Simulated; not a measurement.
TaAl₃: several calculations on one system

**1. Relaxation**

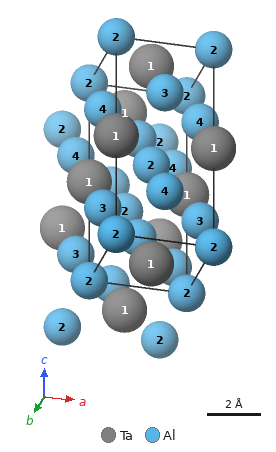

Starting structure of a crystal of TaAl$_{3}$ (set up in I4/mmm). A spheres-only model of the conventional cell (2 times the calculation's cell), repeated 1 × 2 × 1 with one cell outlined, seen from a free direction. Lengths and directions refer to the drawn axes.

Computed with an electronic-structure code, DFT r2SCAN, scalar-relativistic, plane waves, PAW.

The input:
```yaml
crystal:
  lattice:
    - [-1.9206, 1.9206, 4.2701]
    - [1.9206, -1.9206, 4.2701]
    - [1.9206, 1.9206, -4.2701]
  atoms:
    - { symbol: Ta, position: [0.5, 0.5, 0.0] }
    - { symbol: Al, position: [0.0, 0.0, 0.0] }
    - { symbol: Al, position: [0.75, 0.25, 0.5] }
    - { symbol: Al, position: [0.25, 0.75, 0.5] }
basis:
  ecutwfc: 500
kpoints:
  mp_grid: { grid: [16, 16, 16] }
hamiltonian:
  xc: r2scan
scf:
  occupations: { method: gaussian, width: 0.1 }
output:
  forces: true
  stress: true
  eigenvalues: true
relax:
  adjacent_minimum: "off"
  f_tol: 0.005
  max_steps: 80
  cell: { stress_tol: 0.05 }
```

Launched with:
```bash
dft run input.yaml --threads 1 --pin off --max-ram 2560MiB --backend cpu --events-out ev --progress --plain --runs-dir out
```

Q: Predict the outcome.

A: The atoms keep their places relative to the cell (all moves are under 0.005 Å). The volume changes by −0.7 %, with a = b 3.841 → 3.836 Å (−0.1 %), c 8.540 → 8.504 Å (−0.4 %). Some distances before and after: Al2–Al3 2.872 → 2.863 Å, Ta1–Al3 2.872 → 2.863 Å. The space group stays I4/mmm (No. 139). Over 1 accepted move (3 points after the start) the energy falls by 0.4 meV per atom. All forces vanish by symmetry, so only the cell relaxes. The pressure goes from −0.99 to −0.03 GPa. The line search rejected the trial step at point 1 of the run, counted from 0. At 1 point the geometry stayed and the basis and grid were re-selected for the new cell (energy shift of less than 0.05 meV per atom at most each time).

**2. Relaxation**

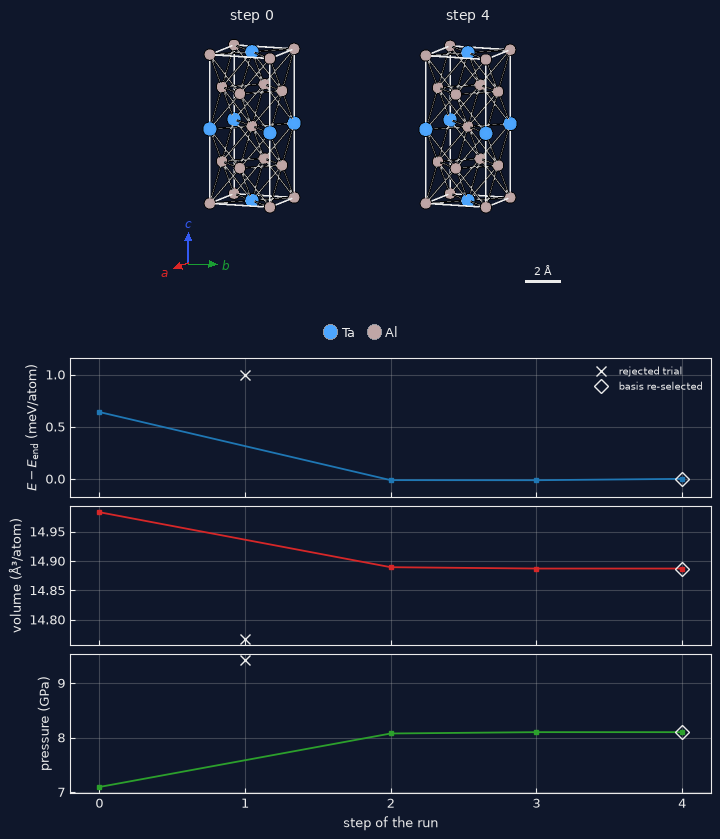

First and last geometry of a relaxation of crystalline TaAl3 (set up in I4/mmm), with the history of the run. The picture is a ball-and-stick view of the cell of the calculation, seen slightly off an axis.

Case: biaxial strain in the a-b plane of -3.0 %; c and atoms relaxed.

These are results of DFT r2SCAN, scalar-relativistic, plane waves, PAW, not measurements. (plane-wave cutoff 500 eV; k-point mesh 10 × 10 × 4; occupations gaussian; smearing width 0.1 eV; no spin polarisation; cell relaxed at fixed a, b, gamma; force threshold 0.008 eV/Å; at most 40 steps)

Did the run converge, and what did it change?

It converged. Over 2 accepted moves (4 points after the start) the energy falls by 0.6 meV per atom. All forces vanish by symmetry, so only the cell relaxes. Pressure: 7.09 GPa at the start and 8.10 GPa at the end. The line search rejected the trial step at point 1 of the run, counted from 0. The SCF was repeated once at an unchanged geometry on a basis and grid sized afresh for the cell, which shifted the energy by less than 0.05 meV per atom at most. The atoms keep their places relative to the cell (all moves are under 0.005 Å). Cell: a = b unchanged at 3.721 Å, c 8.657 → 8.602 Å (−0.6 %). Volume −0.6 %. Among the contacts that change: Al–Ta 2.854 → 2.844 Å, Al–Al 2.854 → 2.844 Å. The space group stays I4/mmm (No. 139).

| step | E − E(0), meV/atom | pressure, GPa | volume, Å³/atom | note |
| --- | --- | --- | --- | --- |
| 0 | 0.00 | 7.09 | 14.983 |  |
| 1 | 0.36 | 9.42 | 14.767 | rejected |
| 2 | -0.65 | 8.07 | 14.889 |  |
| 3 | -0.65 | 8.10 | 14.887 |  |
| 4 | -0.64 | 8.10 | 14.887 | same geometry, new basis |

**3. A change**

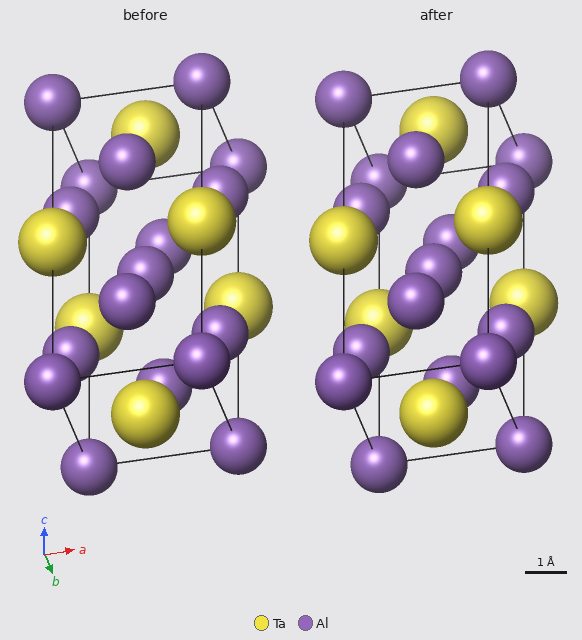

Left: a crystal of TaAl3 (set up in I4/mmm). Right: the same structure after one change, at the same scale. A spheres-only model of the cell of the calculation, seen from a free direction.

These are results of DFT r2SCAN, scalar-relativistic, plane waves, PAW, not measurements. Settings: plane-wave cutoff 500 eV; k-point mesh 10 × 10 × 4; occupations gaussian; smearing width 0.1 eV; no spin polarisation.

What distinguishes the right structure from the left one?

Answer. Biaxial strain in the a–b plane, −3.0 %, is applied. The c axis and the atoms are relaxed.

And its effect?

Answer. It costs 33.1 meV per atom. The pressure goes from 0.0 to 8.1 GPa. The principal stresses (compression positive) are 0.0 GPa along c and 12.1 GPa across it. The volume changes by −4.8 %, with a = b 3.836 → 3.721 Å (−3.0 %), c 8.504 → 8.602 Å (+1.1 %). The atoms keep their places relative to the cell (all moves are under 0.005 Å). Among the bonded contacts that change: Al–Al 2.712 → 2.631 Å, Al–Ta 2.712 → 2.631 Å, Al–Ta 2.863 → 2.844 Å, Al–Al 2.863 → 2.844 Å. The space group stays I4/mmm (No. 139).

Wall times, where recorded: r2SCAN single point (8 atoms), 12 s; r2SCAN cell relaxation (2 runs, 4 to 8 atoms), 57 s to 3.2 min each. They ran on one thread of Arm Neoverse V1 or Intel Xeon 6975P-C (Granite Rapids). This isn't a like-for-like benchmark. The hosts were shared with other jobs. The program was a development build.
